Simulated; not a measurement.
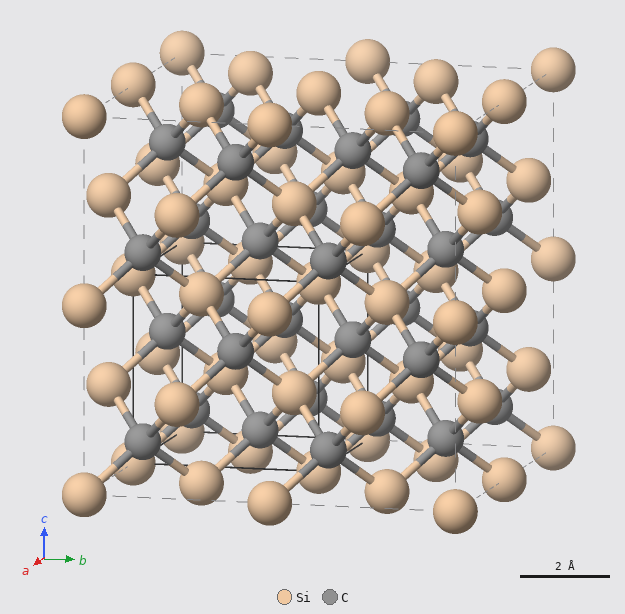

The figure gives a ball-and-stick picture of the atoms, viewed slightly off an axis. The drawing covers 2×2×2 cells, and the solid lines enclose one conventional unit cell.

SiC, space group F-43m (No. 216), a = 4.36 Å, b = 4.36 Å, c = 4.36 Å, α = 90.00°, β = 90.00°, γ = 90.00°.

Calculation details: DFT PBEsol, scalar-relativistic, plane waves, PAW; a kinetic-energy cutoff of 420 eV, k-points about 0.25 Å⁻¹ apart, no spin polarisation.

Question: What is the electronic character?

Answer: A semiconductor at this level, with a gap of 1.24 eV on the k-mesh (the true edges may lie between mesh points, so the gap can be somewhat smaller).

Question: What is the electronic dielectric constant?

Answer: ε∞ averages 7.1.

The model was built from a structure as deposited in the Crystallography Open Database. Earlier steps of the study may have refined or changed the cell and positions. It went into a calculation with the program.

The PBEsol phonon run behind this needed 93 s of wall time on one thread of Arm Neoverse V2, with a peak memory of 0.67 GiB. Command: `dft run input.yaml --threads 1 --pin off --max-ram 4096MiB --backend cpu --events-out ev --progress --plain --runs-dir out`. The host was shared, and the program was a development build.
